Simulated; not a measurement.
Read the following structure.

```
Ge Se
1.0
     3.87674    0.00000    0.00000
     0.00000    4.42881    0.00000
     0.00000    0.00000   31.55813
Ge Se
2 2
Cartesian
  2.9076 2.7201 14.3895
  0.9692 0.5057 17.1686
  0.9692 0.0097 14.6321
  2.9076 2.2241 16.9260
```

What would you see if this were drawn?

Answer. Formula: GeSe. One cell contains 2 Ge, 2 Se, 4 atoms in all. Ge is coordinated by three Se in a trigonal pyramidal arrangement at 2.58 to 2.60 Å. Each Se has three Ge in a trigonal pyramidal arrangement at 2.58 to 2.60 Å. The contacts within bonding distance build GeSe layers parallel to (001).

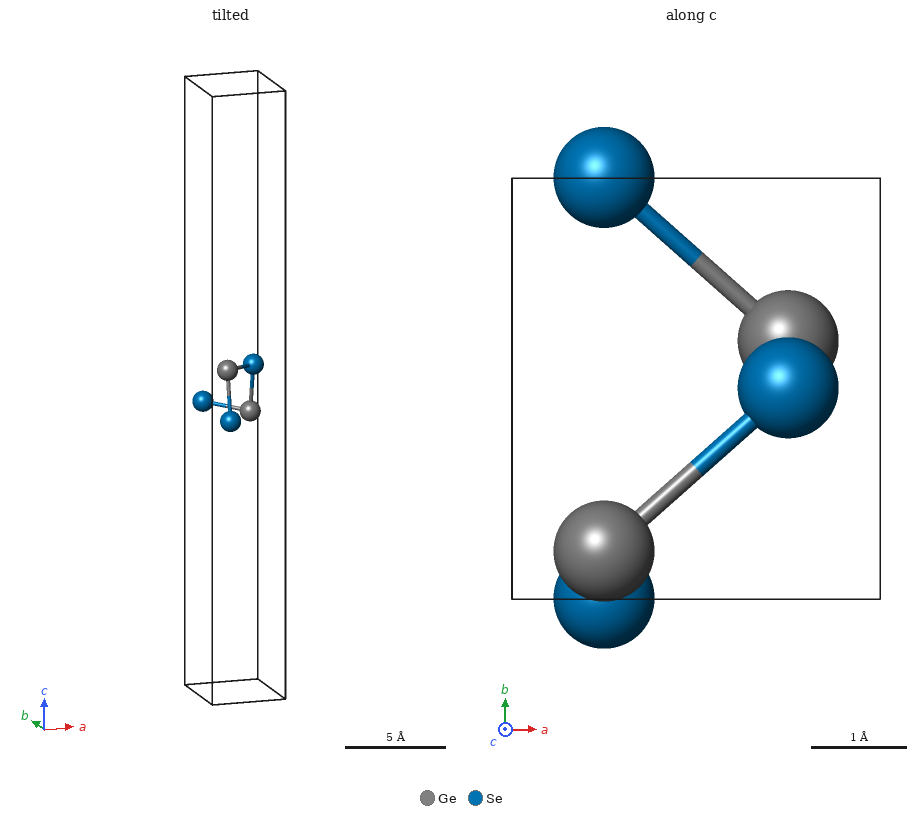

View slightly off an axis and along the c axis, drawn as a ball-and-stick model. One simulation cell is framed, with atoms on its boundary repeated. Colours: germanium grey, selenium blue.

The cell started as a structure based on an entry of the Crystallography Open Database, from which a slab or single sheet was cut. Earlier steps of the study, as a rule a relaxation of our own, may have changed the cell and positions, so they can lie some per cent off the listed ones. It was the input of a calculation with the program.

A run of the PBE+D3(BJ) single point behind this (4 atoms in its input) took 3.9 s (wall time) on 2 threads of AMD EPYC 9R45 (Zen 5), with a peak memory of 0.74 GiB. Command: `dft run input.yaml --threads 2 --pin off --max-ram 5120MiB --backend cpu --events-out ev --progress --plain --runs-dir out`. The host was shared with other jobs. The program was a development build.
